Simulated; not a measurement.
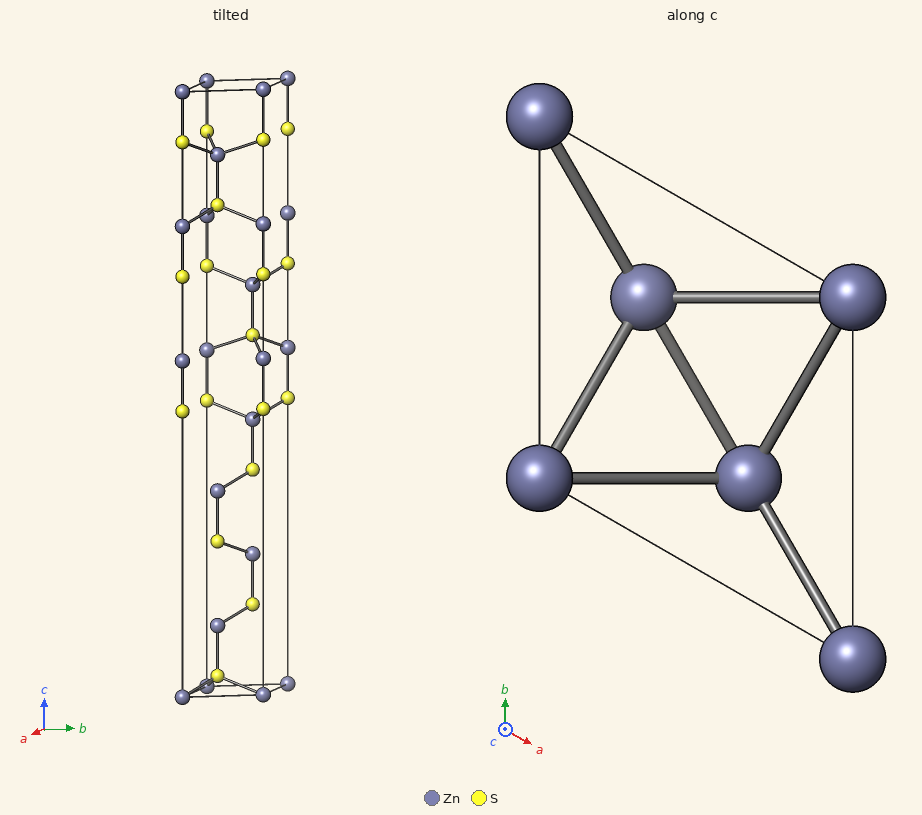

This ball-and-stick model is shown slightly off an axis and along the c axis. Thin lines show the conventional unit cell, with boundary atoms drawn in all their periodic places.

ZnS, space group R3m (No. 160), a = 3.807 Å, b = 3.807 Å, c = 28.065 Å, α = 90.00°, β = 90.00°, γ = 120.00°. The model was built from a structure listed in the Materials Project. Earlier steps of the study may have refined or changed the cell and positions. A calculation with the program used it as input.

This one geometry was computed with an electronic-structure code (DFT, plane waves, PAW) at three levels of theory: PBE, HSE06 and r2SCAN. It was relaxed beforehand with r2SCAN.

Which level gives the highest pressure at this volume, and what does that say about its equilibrium volume?

Answer. Highest: PBE (2.3 GPa), which points to the largest equilibrium volume. Lowest, with the smallest volume: r2SCAN (0.0 GPa). Levels within 0.5 GPa of each other can't be told apart.

How does the band gap change with the level of theory?

Answer. PBE: a gap of 2.19 eV, direct; r2SCAN: a gap of 2.76 eV, direct; HSE06: a gap of 3.43 eV, direct.

Collect the results in a table.

Answer.
| level | cutoff (eV) | k-mesh of the run's cell | gap (eV) | pressure (GPa) |
| --- | --- | --- | --- | --- |
| PBE | 420 | 8×8×8 | 2.19 | 2.3 |
| HSE06 | 420 | 4×4×4 | 3.43 | 1.8 |
| r2SCAN | 500 | 8×8×8 | 2.76 | 0.0 |

Gaps are taken on the k-mesh, the band path or extra points of each run.

Wall-clock times with 6 atoms in the input: PBE single point, 16 s; r2SCAN single point, 31 s; HSE06 single point, 3.4 min. They ran on 4 threads of Arm Neoverse N1. Launch command: `dft run input.yaml --threads 4 --pin off --max-ram 4608MiB --backend cpu --events-out ev --progress --plain --runs-dir out`. This isn't a like-for-like benchmark. The hosts were shared, so the times are rough. The program was a development build.
